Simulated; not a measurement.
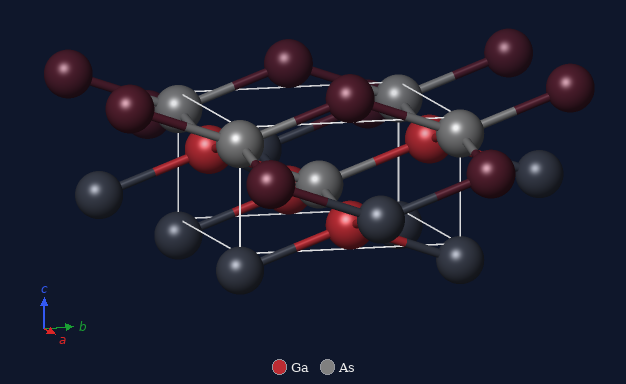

The crystal in a ball-and-stick representation, seen slightly off an axis. Thin lines show the conventional unit cell, with boundary atoms drawn in all their periodic places. Bonded atoms from the next cells complete the picture, in fainter colours.

GaAs, space group Imm2 (No. 44), a = 4.88 Å, b = 5.04 Å, c = 2.82 Å, α = 90.00°, β = 90.00°, γ = 90.00°.

Run with DFT PBE, scalar-relativistic, plane waves, PAW and these settings: a kinetic-energy cutoff of 420 eV, k-points about 0.16 Å⁻¹ apart, Gaussian smearing of 0.1 eV, no spin polarisation.

> What is the electronic character?

A metal: bands cross the Fermi level.

> Which way would the volume go on relaxing?

The computed pressure is 9.6 GPa (compressed: it would expand). The stress isn't hydrostatic: its largest component is 17.6 GPa in size.

The structure was taken from a structure listed in the Materials Project. The cell was then strained or its atoms displaced on purpose. It was run through an electronic-structure code as a DFT input.

At this level of theory the cell isn't at rest (compressed, at 10 GPa), so its distances can differ from those at equilibrium, the more so the softer the solid.

Cost: the PBE single point behind this (2 atoms in its input) needed 46 s (wall time) on one thread (processor not recorded). The program was a development build.
